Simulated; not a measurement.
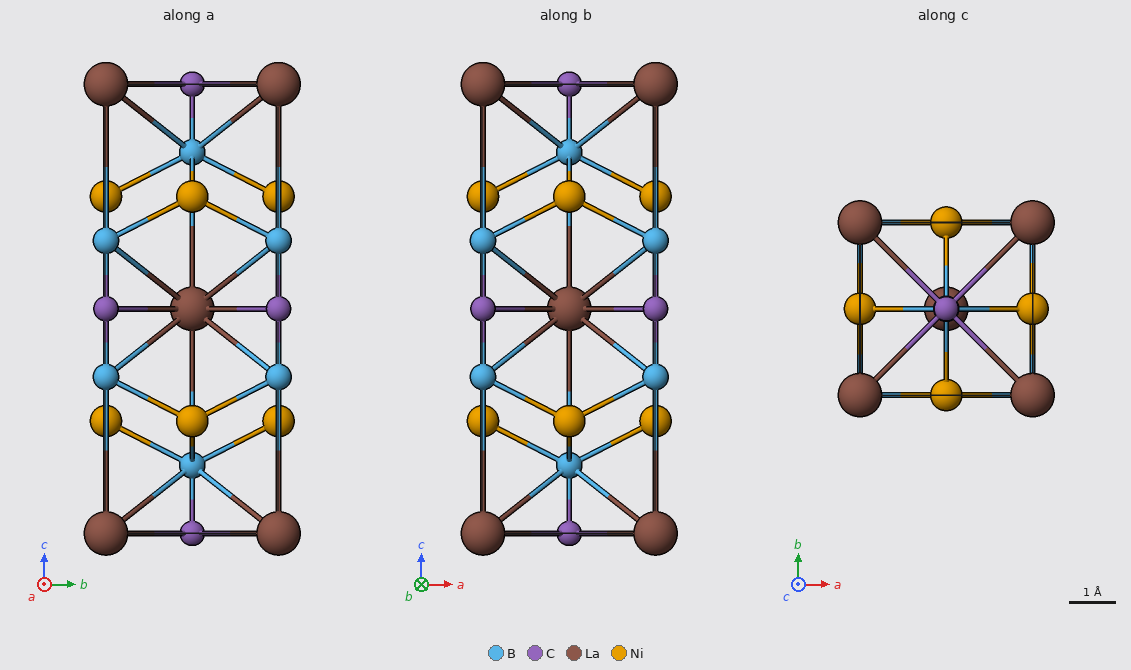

Structure drawing (ball-and-stick), viewed along the a axis, along the b axis and along the c axis. Atoms at the boundary of the conventional unit cell (the box) are drawn once for each face, edge or corner they touch.

Cell: a = 3.79 Å, b = 3.79 Å, c = 9.86 Å, α = 90.00°, β = 90.00°, γ = 90.00°.

The composition is LaNi2B2C.

**State the lattice type.**

Body-centred tetragonal.

**What is the Hermann-Mauguin symbol of the space group?**

I4/mmm (No. 139), with B on 4e, C on 2b, La on 2a and Ni on 4d.

**Is the bonded network molecular, chain-like, layered or three-dimensional?**

The bonds build a three-dimensional framework.

The model was built from a structure listed in the Materials Project. The picture shows the end point of a geometry optimisation with DFT PBE, scalar-relativistic, plane waves, PAW.

The PBE cell relaxation behind this (6 atoms in its input) took 25 s on 8 threads of Arm Neoverse V1, with a peak memory of 0.77 GiB. The host was shared, so the time is rough. The program was a development build.
